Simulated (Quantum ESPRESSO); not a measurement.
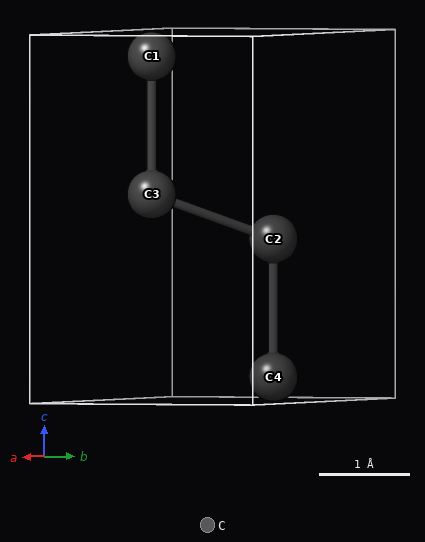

Fig. 1: The structure (ball-and-stick view of the cell of the calculation, seen at an oblique angle; atoms are numbered from 1 in the order of the input). Near neighbours in the crystal (not all of them lie inside the picture): C has 4 C at 1.54 Å.

## Band-structure run of C (part 1 of 3)

The run: band-structure run of C (4 atoms in the cell). Method and program: Kohn-Sham DFT of a periodic cell, optB86b-vdW, PseudoDojo 0.4.1 SR PBE standard, no spin polarisation (Quantum ESPRESSO 7.5).

The structure derives from an entry of the Crystallography Open Database.

**The program's output**
```
This program is part of the open-source Quantum ESPRESSO suite
     for quantum simulation of materials; please cite
         "P. Giannozzi et al., J. Phys.:Condens. Matter 21 395502 (2009);
         "P. Giannozzi et al., J. Phys.:Condens. Matter 29 465901 (2017);
         "P. Giannozzi et al., J. Chem. Phys. 152 154105 (2020);
          URL
     in publications or presentations arising from this work. More details at

     IMPORTANT: XC functional enforced from input :
     Exchange-correlation= VDW-DF-OB86
                           (   1   4  24   0   1   0   0)
     Any further DFT definition will be discarded
     Please, verify this is what you really want

     Message from routine setup:
     using ibrav=0 with symmetry is DISCOURAGED, use correct ibrav instead

     G-vector sticks info
     --------------------
     sticks:   dense  smooth     PW     G-vecs:    dense   smooth      PW
     Sum         511     511    163                15399    15399    2587

     Using Slab Decomposition

     bravais-lattice index     =            0
     lattice parameter (alat)  =       4.7661  a.u.
     unit-cell volume          =     153.1093 (a.u.)^3
     number of atoms/cell      =            4
     number of atomic types    =            1
     number of electrons       =        16.00
     number of Kohn-Sham states=           14
     kinetic-energy cutoff     =      82.0000  Ry
     charge density cutoff     =     328.0000  Ry
     scf convergence threshold =      8.0E-10
     mixing beta               =       0.5000
     number of iterations used =            8  plain     mixing
     Exchange-correlation= VDW-DF-OB86
                           (   1   4  24   0   1   0   0)

     celldm(1)=   4.766078  celldm(2)=   0.000000  celldm(3)=   0.000000
     celldm(4)=   0.000000  celldm(5)=   0.000000  celldm(6)=   0.000000

     crystal axes: (cart. coord. in units of alat)
               a(1) = (   1.000000   0.000000   0.000000 )
               a(2) = (  -0.500000   0.866025   0.000000 )
               a(3) = (   0.000000   0.000000   1.633004 )

     reciprocal axes: (cart. coord. in units 2 pi/alat)
               b(1) = (  1.000000  0.577350 -0.000000 )
               b(2) = (  0.000000  1.154701  0.000000 )
               b(3) = (  0.000000 -0.000000  0.612368 )

     PseudoPot. # 1 for C  read from file:
     C.upf
     Pseudo is Norm-conserving + core correction, Zval =  4.0
     Generated using ONCVPSP code by D. R. Hamann
     Using radial grid of 1248 points,  4 beta functions with:
                l(1) =   0
                l(2) =   0
                l(3) =   1
                l(4) =   1

     atomic species   valence    mass     pseudopotential
     C                 4.00    12.01100     C ( 1.00)

     24 Sym. Ops., with inversion, found (12 have fractional translation)

   Cartesian axes

     site n.     atom                  positions (alat units)
         1        C      tau(   1) = (   0.5000000   0.2886751   1.5309415  )
         2        C      tau(   2) = (  -0.0000000   0.5773503   0.7144394  )
         3        C      tau(   3) = (   0.5000000   0.2886751   0.9185649  )
         4        C      tau(   4) = (  -0.0000000   0.5773503   0.1020628  )

     number of k points=    76  Fermi-Dirac smearing, width (Ry)=  0.0037
                       cart. coord. in units 2pi/alat
        k(    1) = (   0.0000000   0.0000000   0.0000000), wk =   0.0019841
        k(    2) = (   0.0000000   0.0000000   0.0874812), wk =   0.0039683
        k(    3) = (   0.0000000   0.0000000   0.1749624), wk =   0.0039683
        k(    4) = (   0.0000000   0.0000000   0.2624435), wk =   0.0039683
        k(    5) = (   0.0000000   0.0962250   0.0000000), wk =   0.0119048
        k(    6) = (   0.0000000   0.0962250   0.0874812), wk =   0.0238095
        k(    7) = (   0.0000000   0.0962250   0.1749624), wk =   0.0238095
        k(    8) = (   0.0000000   0.0962250   0.2624435), wk =   0.0238095
        k(    9) = (   0.0000000   0.1924501   0.0000000), wk =   0.0119048
        k(   10) = (   0.0000000   0.1924501   0.0874812), wk =   0.0238095
        k(   11) = (   0.0000000   0.1924501   0.1749624), wk =   0.0238095
        k(   12) = (   0.0000000   0.1924501   0.2624435), wk =   0.0238095
        k(   13) = (   0.0000000   0.2886751   0.0000000), wk =   0.0119048
        k(   14) = (   0.0000000   0.2886751   0.0874812), wk =   0.0238095
        k(   15) = (   0.0000000   0.2886751   0.1749624), wk =   0.0238095
        k(   16) = (   0.0000000   0.2886751   0.2624435), wk =   0.0238095
        k(   17) = (   0.0000000   0.3849002   0.0000000), wk =   0.0119048
        k(   18) = (   0.0000000   0.3849002   0.0874812), wk =   0.0238095
        k(   19) = (   0.0000000   0.3849002   0.1749624), wk =   0.0238095
        k(   20) = (   0.0000000   0.3849002   0.2624435), wk =   0.0238095
        k(   21) = (   0.0000000   0.4811252   0.0000000), wk =   0.0119048
        k(   22) = (   0.0000000   0.4811252   0.0874812), wk =   0.0238095
        k(   23) = (   0.0000000   0.4811252   0.1749624), wk =   0.0238095
        k(   24) = (   0.0000000   0.4811252   0.2624435), wk =   0.0238095
        k(   25) = (   0.0000000  -0.5773503   0.0000000), wk =   0.0059524
        k(   26) = (   0.0000000  -0.5773503   0.0874812), wk =   0.0119048
        k(   27) = (   0.0000000  -0.5773503   0.1749624), wk =   0.0119048
        k(   28) = (   0.0000000  -0.5773503   0.2624435), wk =   0.0119048
        k(   29) = (   0.0833333   0.1443376   0.0000000), wk =   0.0119048
        k(   30) = (   0.0833333   0.1443376   0.0874812), wk =   0.0238095
        k(   31) = (   0.0833333   0.1443376   0.1749624), wk =   0.0238095
        k(   32) = (   0.0833333   0.1443376   0.2624435), wk =   0.0238095
        k(   33) = (   0.0833333   0.2405626   0.0000000), wk =   0.0238095
        k(   34) = (   0.0833333   0.2405626   0.0874812), wk =   0.0476190
        k(   35) = (   0.0833333   0.2405626   0.1749624), wk =   0.0476190
        k(   36) = (   0.0833333   0.2405626   0.2624435), wk =   0.0476190
        k(   37) = (   0.0833333   0.3367877   0.0000000), wk =   0.0238095
        k(   38) = (   0.0833333   0.3367877   0.0874812), wk =   0.0476190
        k(   39) = (   0.0833333   0.3367877   0.1749624), wk =   0.0476190
        k(   40) = (   0.0833333   0.3367877   0.2624435), wk =   0.0476190
        k(   41) = (   0.0833333   0.4330127   0.0000000), wk =   0.0238095
        k(   42) = (   0.0833333   0.4330127   0.0874812), wk =   0.0476190
        k(   43) = (   0.0833333   0.4330127   0.1749624), wk =   0.0476190
        k(   44) = (   0.0833333   0.4330127   0.2624435), wk =   0.0476190
        k(   45) = (   0.0833333   0.5292377   0.0000000), wk =   0.0238095
        k(   46) = (   0.0833333   0.5292377   0.0874812), wk =   0.0476190
        k(   47) = (   0.0833333   0.5292377   0.1749624), wk =   0.0476190
        k(   48) = (   0.0833333   0.5292377   0.2624435), wk =   0.0476190
        k(   49) = (   0.1666667   0.2886751   0.0000000), wk =   0.0119048
        k(   50) = (   0.1666667   0.2886751   0.0874812), wk =   0.0238095
        k(   51) = (   0.1666667   0.2886751   0.1749624), wk =   0.0238095
        k(   52) = (   0.1666667   0.2886751   0.2624435), wk =   0.0238095
        k(   53) = (   0.1666667   0.3849002   0.0000000), wk =   0.0238095
        k(   54) = (   0.1666667   0.3849002   0.0874812), wk =   0.0476190
        k(   55) = (   0.1666667   0.3849002   0.1749624), wk =   0.0476190
        k(   56) = (   0.1666667   0.3849002   0.2624435), wk =   0.0476190
        k(   57) = (   0.1666667   0.4811252   0.0000000), wk =   0.0238095
        k(   58) = (   0.1666667   0.4811252   0.0874812), wk =   0.0476190
        k(   59) = (   0.1666667   0.4811252   0.1749624), wk =   0.0476190
        k(   60) = (   0.1666667   0.4811252   0.2624435), wk =   0.0476190
        k(   61) = (   0.1666667   0.5773503   0.0000000), wk =   0.0119048
        k(   62) = (   0.1666667   0.5773503   0.0874812), wk =   0.0238095
        k(   63) = (   0.1666667   0.5773503   0.1749624), wk =   0.0238095
        k(   64) = (   0.1666667   0.5773503   0.2624435), wk =   0.0238095
        k(   65) = (   0.2500000   0.4330127   0.0000000), wk =   0.0119048
        k(   66) = (   0.2500000   0.4330127   0.0874812), wk =   0.0238095
        k(   67) = (   0.2500000   0.4330127   0.1749624), wk =   0.0238095
        k(   68) = (   0.2500000   0.4330127   0.2624435), wk =   0.0238095
        k(   69) = (   0.2500000   0.5292377   0.0000000), wk =   0.0238095
        k(   70) = (   0.2500000   0.5292377   0.0874812), wk =   0.0476190
        k(   71) = (   0.2500000   0.5292377   0.1749624), wk =   0.0476190
        k(   72) = (   0.2500000   0.5292377   0.2624435), wk =   0.0476190
        k(   73) = (   0.3333333   0.5773503   0.0000000), wk =   0.0039683
        k(   74) = (   0.3333333   0.5773503   0.0874812), wk =   0.0079365
        k(   75) = (   0.3333333   0.5773503   0.1749624), wk =   0.0079365
        k(   76) = (   0.3333333   0.5773503   0.2624435), wk =   0.0079365

     Dense  grid:    15399 G-vectors     FFT dimensions: (  27,  27,  48)

     Initial potential from superposition of free atoms

     starting charge      15.9998, renormalised to      16.0000

     %%%%%%%%%%%%%%%%%%%%%%%%%%%%%%%%%%%%%%%%%%%%%%%%%%%%%%%%%%%%%%%%%%%%%%%%
     %                                                                      %
     % You are using vdW-DF, which was implemented by the Thonhauser group. %
     % Please cite the following two papers that made this development      %
     % possible and the two reviews that describe the various versions:     %
     %                                                                      %
     %   T. Thonhauser et al., PRL 115, 136402 (2015).                      %
     %   T. Thonhauser et al., PRB 76, 125112 (2007).                       %
     %   K. Berland et al., Rep. Prog. Phys. 78, 066501 (2015).             %
     %   D.C. Langreth et al., J. Phys.: Condens. Matter 21, 084203 (2009). %
     %                                                                      %
     % If you are calculating stress with vdW-DF, please also cite:         %
     %                                                                      %
     %   R. Sabatini et al., J. Phys.: Condens. Matter 24, 424209 (2012).   %
     %                                                                      %
     %%%%%%%%%%%%%%%%%%%%%%%%%%%%%%%%%%%%%%%%%%%%%%%%%%%%%%%%%%%%%%%%%%%%%%%%

     %%%%%%%%%%%%%%%%%%%%%%%%%%%%%%%%%%%%%%%%%%%%%%%%%%%%%%%%%%%%%%%%%%%%%%%%
     %                                                                      %
     %  vdW-DF NEWS:                                                        %
     %                                                                      %
     %  * vdW-DF3 is now available. DOI: 10.1021/acs.jctc.0c00471           %
     %    use with input_dft = 'vdW-DF3-opt1' or 'vdW-DF3-opt2'             %
     %                                                                      %
     %  * Unscreened and range-separated hybrid vdW-DF-cx functionals       %
     %    DOI: 10.1063/1.4986522 and 10.1088/1361-648X/ac2ad2               %
     %    use with input_dft = 'vdW-DF-cx0'    and 'vdW-DF-ahcx'            %
     %  * Unscreened and range-separated hybrid vdW-DF2-b86r functionals    %
     %    DOI: 10.1063/1.4986522 and DOI: 10.1103/PhysRevX.12.041003        %
     %    use with input_dft = 'vdW-DF2-br0' and 'vdW-DF2-ahbr'             %
     %                                                                      %
     %%%%%%%%%%%%%%%%%%%%%%%%%%%%%%%%%%%%%%%%%%%%%%%%%%%%%%%%%%%%%%%%%%%%%%%%

     Starting wfcs are   16 randomized atomic wfcs

     Self-consistent Calculation

     iteration #  1     ecut=    82.00 Ry     beta= 0.50
     Davidson diagonalization with overlap
     ethr =  1.00E-02,  avg # of iterations =  3.1

     total energy              =     -48.24564031 Ry
     estimated scf accuracy    <       0.22807409 Ry

     iteration #  2     ecut=    82.00 Ry     beta= 0.50
     Davidson diagonalization with overlap
     ethr =  1.43E-03,  avg # of iterations =  1.2

     total energy              =     -48.23854101 Ry
     estimated scf accuracy    <       0.03611864 Ry

     iteration #  3     ecut=    82.00 Ry     beta= 0.50
     Davidson diagonalization with overlap
     ethr =  2.26E-04,  avg # of iterations =  2.5

     total energy              =     -48.24256943 Ry
     estimated scf accuracy    <       0.00045756 Ry

     iteration #  4     ecut=    82.00 Ry     beta= 0.50
     Davidson diagonalization with overlap
     c_bands:  1 eigenvalues not converged
     ethr =  2.86E-06,  avg # of iterations =  7.3

     total energy              =     -48.24257483 Ry
     estimated scf accuracy    <       0.00026127 Ry

     iteration #  5     ecut=    82.00 Ry     beta= 0.50
     Davidson diagonalization with overlap
     ethr =  1.63E-06,  avg # of iterations =  2.0

     total energy              =     -48.24260668 Ry
     estimated scf accuracy    <       0.00000137 Ry

     iteration #  6     ecut=    82.00 Ry     beta= 0.50
     Davidson diagonalization with overlap
     ethr =  8.59E-09,  avg # of iterations =  3.0

     total energy              =     -48.24260700 Ry
     estimated scf accuracy    <       0.00000126 Ry

     iteration #  7     ecut=    82.00 Ry     beta= 0.50
     Davidson diagonalization with overlap
     ethr =  7.89E-09,  avg # of iterations =  1.8

     total energy              =     -48.24260714 Ry
     estimated scf accuracy    <       0.00000001 Ry

     iteration #  8     ecut=    82.00 Ry     beta= 0.50
     Davidson diagonalization with overlap
     ethr =  6.35E-11,  avg # of iterations =  3.0

     total energy              =     -48.24260715 Ry
     estimated scf accuracy    <          9.4E-10 Ry

     iteration #  9     ecut=    82.00 Ry     beta= 0.50
     Davidson diagonalization with overlap
     ethr =  5.90E-12,  avg # of iterations =  1.9

     End of self-consistent calculation

          k = 0.0000 0.0000 0.0000 (  1919 PWs)   bands (ev):

    -8.1741  -2.3272  -0.0885  10.3358  10.3358  13.1620  13.6167  13.6167
    18.4145  18.4145  19.4898  21.3221  23.1959  23.1959

          k = 0.0000 0.0000 0.0875 (  1901 PWs)   bands (ev):

    -8.0324  -3.3088   1.1298  10.4497  10.4497  12.3288  13.3521  13.3521
    18.6981  18.6981  19.8478  21.3121  22.9282  22.9282

          k = 0.0000 0.0000 0.1750 (  1894 PWs)   bands (ev):

    -7.6083  -4.7092   3.2293  10.3859  10.7835  10.7835  12.7236  12.7236
    19.4037  19.4037  20.4670  21.2709  22.2280  22.2280

          k = 0.0000 0.0000 0.2624 (  1906 PWs)   bands (ev):

    -6.9056  -5.9326   5.5769   8.0213  11.3129  11.3129  11.9893  11.9893
    20.3168  20.3168  20.9186  21.1617  21.2997  21.2997

          k = 0.0000 0.0962 0.0000 (  1916 PWs)   bands (ev):

    -8.0040  -2.1742   0.0682   9.4870   9.9881  12.8827  12.9059  13.3093
    18.5315  18.8706  19.7921  21.8698  23.3445  23.7346

          k = 0.0000 0.0962 0.0875 (  1900 PWs)   bands (ev):

    -7.8624  -3.1499   1.2770   9.6038  10.1040  12.1010  12.6922  13.0469
    18.7228  19.1584  20.1304  21.8490  23.0724  23.4673

          k = 0.0000 0.0962 0.1750 (  1901 PWs)   bands (ev):

    -7.4390  -4.5457   3.3596   9.9383  10.3435  10.4441  12.0056  12.4159
    19.3430  19.8819  20.7057  21.7644  22.3978  22.7642

          k = 0.0000 0.0962 0.2624 (  1906 PWs)   bands (ev):

    -6.7374  -5.7661   5.6781   8.0678  10.5048  10.9832  11.2168  11.6715
    20.2053  20.8206  20.9306  21.5804  21.7749  21.8247

          k = 0.0000 0.1925 0.0000 (  1906 PWs)   bands (ev):

    -7.4955  -1.7168   0.5257   7.5036   9.1931  11.2268  12.1267  12.5889
    18.5520  19.8995  20.3966  23.1360  23.6597  25.1094

          k = 0.0000 0.1925 0.0875 (  1912 PWs)   bands (ev):

    -7.3546  -2.6759   1.7045   7.6298   9.3127  10.7592  11.8421  12.3285
    18.5991  20.2120  20.5484  22.8868  23.6541  24.8373

          k = 0.0000 0.1925 0.1750 (  1912 PWs)   bands (ev):

    -6.9330  -4.0576   3.7259   8.0019   9.6637   9.7046  10.8019  11.6915
    18.9977  20.7720  21.0080  22.4586  23.4803  24.1132

          k = 0.0000 0.1925 0.2624 (  1920 PWs)   bands (ev):
```

Time and hardware: the optB86b-vdW band structure behind this (4 atoms in its input) took 5.7 min of wall time on one thread of Arm Neoverse V1. The host was shared with other jobs, which can slow a run.
